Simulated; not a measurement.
```yaml
crystal:
  lattice:
    - [3.67294, 0.00000, 0.00000]
    - [0.00000, 3.67294, 0.00000]
    - [0.00000, 0.00000, 3.67294]
  atoms:
    - { symbol: Tl, position: [0.50000, 0.50000, 0.50000] }
    - { symbol: S, position: [0.00000, 0.00000, 0.00000] }
```

Space group Pm-3m; a structure from a database of computed crystals, not necessarily the ambient phase; changed on purpose from its base cell (strained, and its atoms moved where the space group lets them); computed pressure about −2 GPa in this cell; computed without spin polarisation.

Method: DFT PBE, scalar-relativistic, plane waves, PAW.

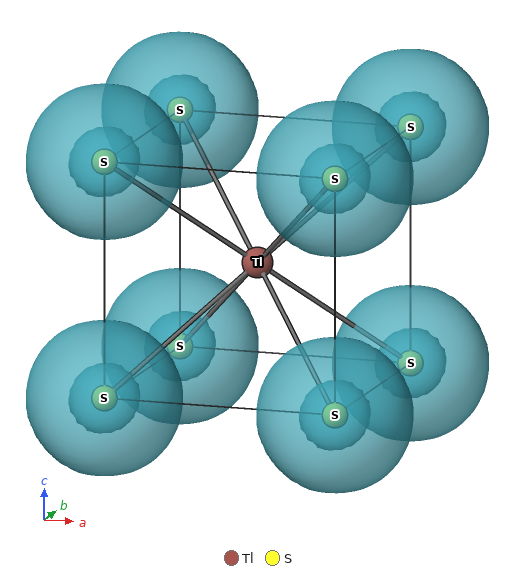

TlS. Isosurface of the ELF at 0.7 (cyan), seen slightly off an axis. Only the valence region is drawn (cores and ρ < 0.01 e/Å³ removed). Sticks mark near contacts.

In a PAW calculation such maps are meaningful between the atoms, not at the nuclei.

Question: Identify the bonds, lone pairs and shells in this picture.

Answer: At this value the surface marks out one region wrapped around S (its valence shell), counted in one cell of 2 atoms. Any copies at cell faces, edges or corners count once.

Values along some short contacts:
Tl–S (3.18 Å): the ELF peaks at about 0.85 in the valence shell of S, 0.8 Å from its nucleus, and drops to about 0.15 between the two atoms.

The PBE single point behind this (2 atoms in its input) took 7.6 s of wall time on one thread (processor not recorded). Command: `dft run input.yaml --threads 1 --pin off --max-ram 1331MiB --backend cpu --events-out ev --progress --plain --runs-dir out`. The program was a development build.
